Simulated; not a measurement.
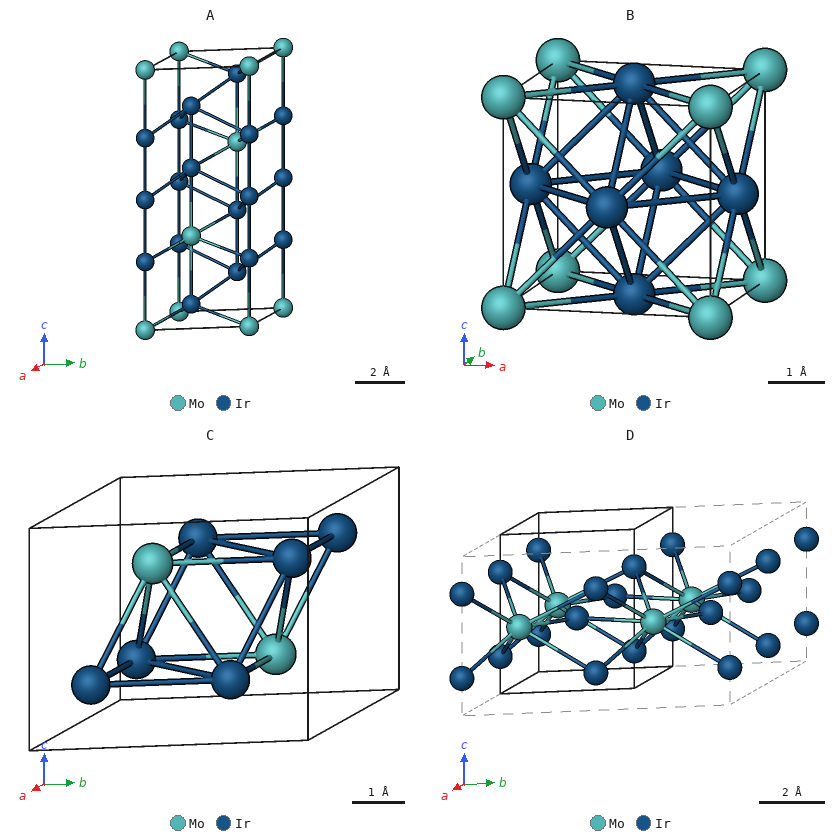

Four structures of MoIr$_{3}$, each relaxed to rest (conventional cells in solid outline, small ones repeated, each panel with its own scale). Method: DFT PBE, scalar-relativistic, plane waves, PAW, without spin polarisation.

Give the type and space group of each panel.

A: 12 atoms a cell on a rhombohedral (trigonal R) lattice, R-3m; B: Cu₃Au (L1₂) type, Pm-3m; C: 8 atoms a cell on a primitive hexagonal lattice, P6_3/mmc; D: 4 atoms a cell on a primitive hexagonal lattice, P-6m2.

Which of these is lowest in energy, and how far above it do the others lie?

C, then B (+67 meV/atom), A (+648 meV/atom) and D (+938 meV/atom), energies at zero smearing.

Collect the results in a table.

| panel | structure | E − E(lowest) (meV/atom) | volume (Å³/atom) | gap (eV) |
| --- | --- | --- | --- | --- |
| C | P6_3/mmc | 0 | 14.6 | metal |
| B | Pm-3m | 67 | 14.7 | metal |
| A | R-3m | 648 | 15.3 | metal |
| D | P-6m2 | 938 | 19.5 | metal |

Some of these may be structure types tried for this composition rather than known phases, and the most stable form need not be among them. Gaps are taken on the k-mesh or band path of each run.

Wall time of the runs: PBE single point (4 atoms), 2.1 min; PBE cell relaxation (3 runs, 4 to 8 atoms), 21 s to 2.7 min each. They ran on one thread of Arm Neoverse V2 or Intel Xeon Platinum 8259CL (Skylake/Cascade Lake). This isn't a like-for-like benchmark. The hosts were shared, so the times are rough. The program was a development build.
